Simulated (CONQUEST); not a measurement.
# TiO₂: 7 runs along one coordinate

System: TiO₂ (P4₂/mnm, 6 atoms in the cell).
Method: Kohn-Sham DFT of a periodic cell, PBE, PseudoDojo NC PBE, no spin polarisation (CONQUEST 1.3).

The 7 runs differ only in the geometry, by an even scaling of the cell at fixed fractional positions. The structure derives from a Materials Project entry.

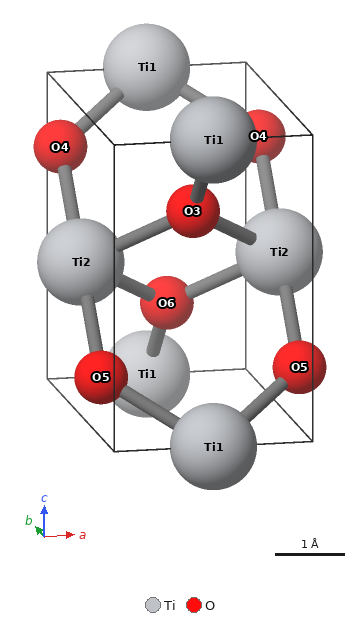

Figure 1. The structure of run 4 (ball-and-stick view of the cell of the calculation, seen slightly off an axis; atoms are numbered from 1 in the order of the input).

### Input of run 4
```
IO.Title TiO2
IO.Coordinates coords.dat
IO.FractionalAtomicCoords T
IO.Iprint 2
IO.Iprint_init 1
General.NumberOfSpecies 2
General.PseudopotentialType hamann
AtomMove.TypeOfRun static
AtomMove.FullStress T
Grid.PointsAlongX 32
Grid.PointsAlongY 48
Grid.PointsAlongZ 48
DM.SolutionMethod diagon
Diag.MPMesh T
Diag.GammaCentred T
Diag.MPMeshX 9
Diag.MPMeshY 6
Diag.MPMeshZ 6
Diag.kT 0.00183747
minE.SCTolerance 1e-6
SC.MaxIters 100
IO.AtomChargeOutput T
%block ChemicalSpeciesLabel
1 47.880 Ti
2 16.000 O
%endblock
```

Command:
```bash
Conquest
```

Lattice vectors (Å) and fractional positions of run 4:
```
   2.959214    0.000000    0.000000
   0.000000    4.599837    0.000000
   0.000000    0.000000    4.599837
Ti  0.500000  0.000000  0.000000
Ti  0.000000  0.500000  0.500000
O   0.500000  0.304321  0.695679
O   0.000000  0.804321  0.804321
O   0.000000  0.195679  0.195679
O   0.500000  0.695679  0.304321
```

Run 6 has the same physical settings and fractional positions; its lattice vectors (Å) are:
```
   2.998155    0.000000    0.000000
   0.000000    4.660368    0.000000
   0.000000    0.000000    4.660368
```

### Results, with one run withheld

| run | volume per atom (Å³) | free energy per atom, from the lowest run given (meV) | pressure (GPa) | gap on the mesh (eV) |
| --- | --- | --- | --- | --- |
| 1 | 9.809 | 56.47 | 23.51 | 1.83 |
| 2 | 10.018 | 30.43 | 16.64 | 1.78 |
| 3 | 10.227 | 12.93 | 10.30 | 1.72 |
| 4 | 10.435 | 3.11 | 4.69 | 1.67 |
| 5 | 10.644 | 0.00 | −0.17 | 1.62 |
| 6 | 10.853 | ? | ? | ? |
| 7 | 11.062 | 12.80 | −9.06 | 1.52 |

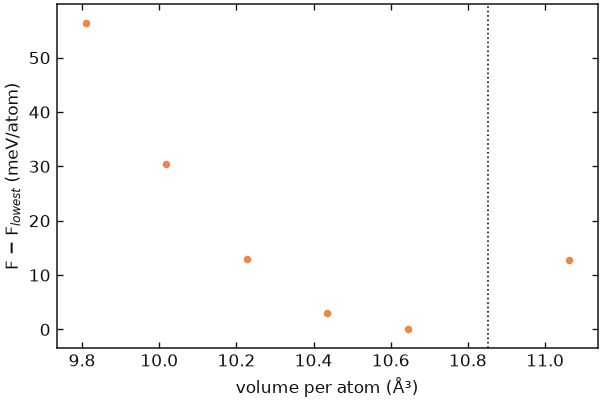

Figure 2. Free energy per atom of the runs given; the dotted line marks run 6.

What should run 6 give?

A cubic polynomial in V^(−2/3) (the Birch–Murnaghan form), fitted to the 6 runs given, misses them by at most 0.08 meV per atom. With x = V^(−2/3) − 0.21053 Å⁻², it reads F = 6.1022 + 3237.2 x + 4.3202e+05 x² − 4.5278e+05 x³ (meV per atom). At run 6 it gives 3.51 meV per atom, and the run itself gives 3.45. The slope of the fit gives a pressure −dF/dV of −4.94 GPa there, and the run prints −4.89 GPa. The two needn't agree exactly: the fit is approximate, and the printed stress carries an error of its own. The fit has its minimum at 10.633 Å³ per atom, where V d²F/dV² gives 250 GPa. Cell shape and fractional positions are held, so this is the stiffness under even scaling; the relaxed bulk modulus wasn't computed. The gap on the mesh goes, without turning, from 1.83 eV in run 1 to 1.52 eV in run 7; run 6 has 1.57 eV. These are gaps of this functional on this mesh, which can miss the band edges; they aren't the measured gap.

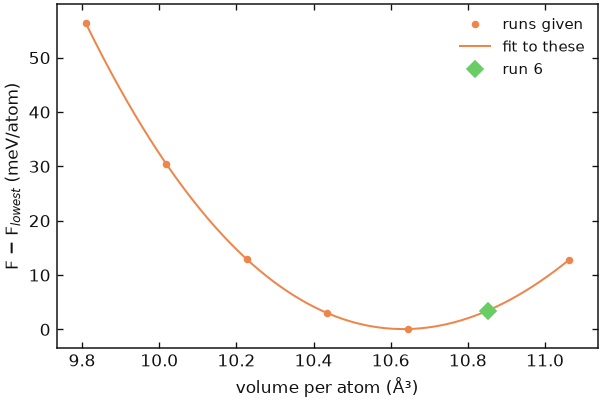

Figure 3. The fit and the withheld run.

### Some lines of the output (run 6)
```
[...]
      Using Fermi-Dirac smearing
          DFT Total Energy                 :      -184.360985593469138 Ha
          Free Energy (E-TS)               :      -185.626766662795291 Ha
          DFT Total Energy                 :      -179.846229076972264 Ha
          DFT Total Energy                 :      -184.934993166715174 Ha
          DFT Total Energy                 :      -185.063933585947069 Ha
          DFT Total Energy                 :      -185.135625230264054 Ha
          DFT Total Energy                 :      -185.135715846933181 Ha
          DFT Total Energy                 :      -185.136363727315967 Ha
          DFT Total Energy                 :      -185.136416490465734 Ha
          DFT Total Energy                 :      -185.136416549849059 Ha
      |* DFT total energy        =      -185.136416549849059 Ha
    force: Average pressure:     -4.89131921 GPa
```

Notes: Points of doubt noted for this run: small atomic basis. With a small basis of atomic orbitals these values can differ much from converged plane-wave results.

Time and hardware: 7 timed runs behind this (PBE equation of state) needed 78 to 92 s of wall time each (median 90 s), on one thread of Intel Xeon 6975P-C (Granite Rapids). The hosts were shared, so the times are rough.
